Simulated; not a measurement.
The structure in question:

```cif
data_structure
_symmetry_space_group_name_H-M 'I -4 m 2'
_symmetry_Int_Tables_number 119
_cell_length_a 3.5627
_cell_length_b 3.5627
_cell_length_c 4.8916
_cell_angle_alpha 90.000
_cell_angle_beta 90.000
_cell_angle_gamma 90.000
_cell_volume 62.09
loop_
_atom_site_label
_atom_site_type_symbol
_atom_site_symmetry_multiplicity
_atom_site_Wyckoff_symbol
_atom_site_fract_x
_atom_site_fract_y
_atom_site_fract_z
_atom_site_occupancy
Hf1 Hf 2 a 0.00000 0.00000 0.00000 1
N1 N 2 d 0.00000 0.50000 0.75000 1
```

### Before looking at a picture, describe the arrangement of atoms.

The formula is HfN. The atoms follow space group I-4m2 (No. 119); the Bravais lattice is body-centred tetragonal. The cell comprises 2 formula units: 2 Hf, 2 N. Hf is linked to four N in a tetrahedral arrangement at 2.16 Å. N is coordinated by four Hf in a tetrahedral arrangement at 2.16 Å. Some metal-metal contacts may not be counted. The bonds build a three-dimensional framework.

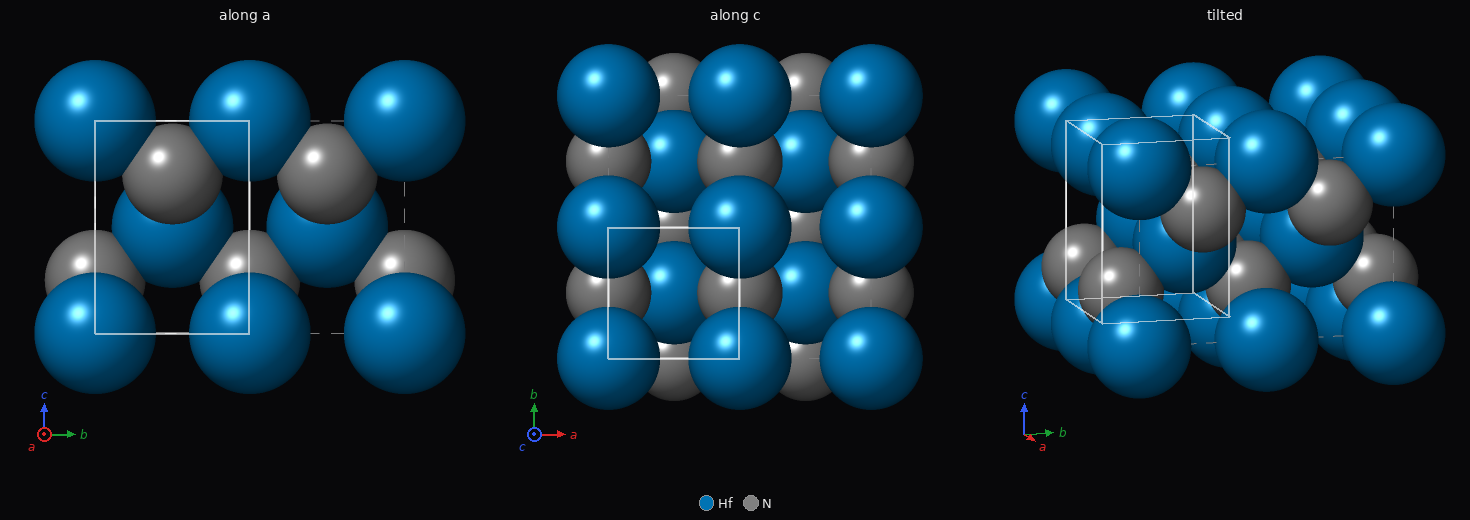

Drawn in the space-filling manner and seen along the a axis, along the c axis and slightly off an axis. The conventional unit cell (solid box) is repeated to 2×2×1 cells.

Its origin is a structure listed in the Materials Project. The cell was then strained or its atoms displaced on purpose. It was the input of a calculation with the program.

At this level of theory the run's own cell isn't at rest (stretched, at -11 GPa), so its distances can differ from those at equilibrium, the more so the softer the solid.

Run time: the r2SCAN single point behind this (2 atoms in its input) took 87 s on 2 threads of Intel Xeon at 2.5 GHz (Skylake/Cascade Lake), with a peak memory of 0.98 GiB. Launch command: `dft run input.yaml --threads 2 --pin off --max-ram 5120MiB --backend cpu --events-out ev --progress --plain --runs-dir out`. The host was shared, and the program was a development build.
